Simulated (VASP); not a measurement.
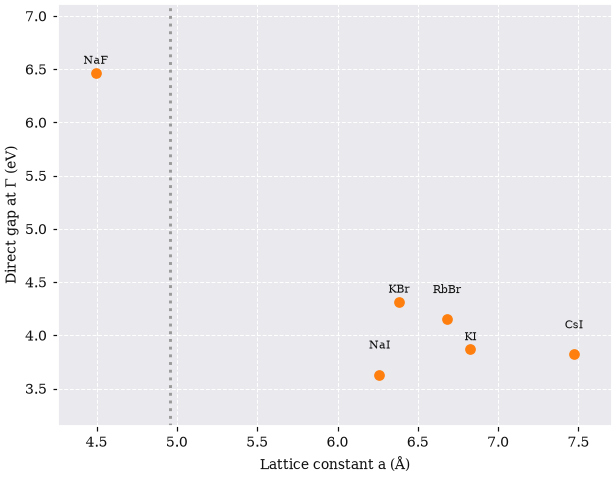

Direct gap at Γ, for seven rocksalt crystals against the lattice constant, each in the cell that this method relaxed. All by VASP with LDA, without spin-orbit coupling, no moments; potentials: VASP PAW LDA potentials, release 64 (Na_pv, F) (NaF); VASP PAW LDA potentials, release 64 (Li_sv, Cl) (LiCl); VASP PAW LDA potentials, release 64 (Na_pv, I) (NaI); VASP PAW LDA potentials, release 64 (K_sv, Br) (KBr); VASP PAW LDA potentials, release 64 (Rb_sv, Br) (RbBr); VASP PAW LDA potentials, release 64 (K_sv, I) (KI); VASP PAW LDA potentials, release 64 (Cs_sv, I) (CsI).

| compound | a (Å) | k mesh | Γ (eV) | smallest gap found (eV) |
| --- | --- | --- | --- | --- |
| NaF | 4.496 | 8×8×8 | 6.46 | 6.47 |
| NaI | 6.261 | 8×8×8 | 3.63 | 3.63 |
| KBr | 6.382 | 8×8×8 | 4.31 | 4.32 |
| RbBr | 6.680 | 7×7×7 | 4.15 | 4.15 |
| KI | 6.827 | 8×8×8 | 3.87 | 3.87 |
| CsI | 7.471 | 6×6×6 | 3.82 | 3.82 |

### LiCl (a = 4.960 Å, dotted line) is left out. Estimate its value at Γ.

A straight line through the other values at Γ gives 5.69 eV. The run gives 6.63 eV at Γ, so the line misses by 0.94 eV: a straight line in the lattice constant doesn't capture this level.

### Does the value at Γ follow the lattice constant?

Loosely: it tends to fall by about 1.1 eV per Å (correlation −0.91). More than one element changes from compound to compound, so size isn't the only cause. The lowest value is 3.63 eV (NaI) and the highest 6.63 eV (LiCl).

LDA, GGA and most meta-GGA functionals understate gaps. Spin-orbit coupling is left out, which matters for Cs, I and Br. NaF: the cell was derived from a database entry in an earlier step, so it needn't be the measured one. The usual form of CsI is CsCl-type. The cell was derived from a database entry in an earlier step, so it needn't be the measured one. In LiCl the smallest gap is indirect or lies off these points.

Timing: 7 timed runs behind this (LDA cell relaxation; inputs of 2 atoms) took 37 to 74 s of wall time each (median 49 s), on one MPI rank of various AMD EPYC and Intel Xeon processors. Launch command: `mpirun -np 1 vasp_std > vasp.out`. The hosts were shared with other jobs.
